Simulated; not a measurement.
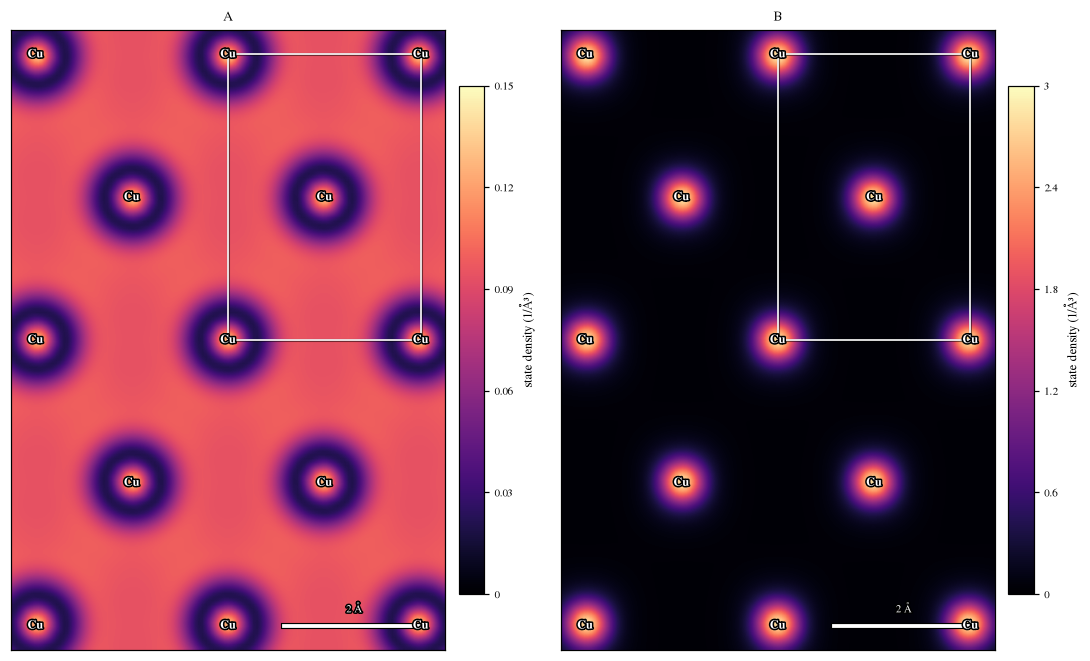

Cu: densities of the states in two energy windows, on the (11̄0) plane of the conventional cell.

Space group I4/mmm; the calculation finds a residual pressure of about 7 GPa at this fixed cell. This isn't the usual form at ambient conditions. The cell comes from a database of computed structures, not from a measurement.

Method: DFT PBE, scalar-relativistic, plane waves, PAW.

The plotted fields are those of the smooth pseudo-waves, so they aren't physical inside the PAW spheres.

```
Cu
1.0
     2.88559    0.00000    0.00000
     0.00000    2.88559    0.00000
     0.00000    0.00000    2.75216
Cu
2
Direct
  0.00000 0.00000 0.00000
  0.50000 0.50000 0.50000
```

Question: The windows, about the Fermi level, are −9.7 to −6.5 eV and −6.5 to −3.2 eV. Which panel shows which?

Answer: Panel A: −9.7 to −6.5 eV, the lower third of the occupied valence band, mainly Cu 4s (90 %).
Panel B: −6.5 to −3.2 eV, the middle third of the occupied valence band, mainly Cu 3d (90 %) and Cu 4s (10 %).
The characters are Löwdin shares on a minimal set of atomic orbitals.

Of two timed runs behind this, the shorter took 6.1 s of wall time and the longer 20 s, on one thread of Arm Neoverse N1. Launch command: `dft run input.yaml --threads 1 --pin off --max-ram 2560MiB --backend cpu --events-out ev --progress --plain --runs-dir out`. The hosts were shared with other jobs. The program was a development build.
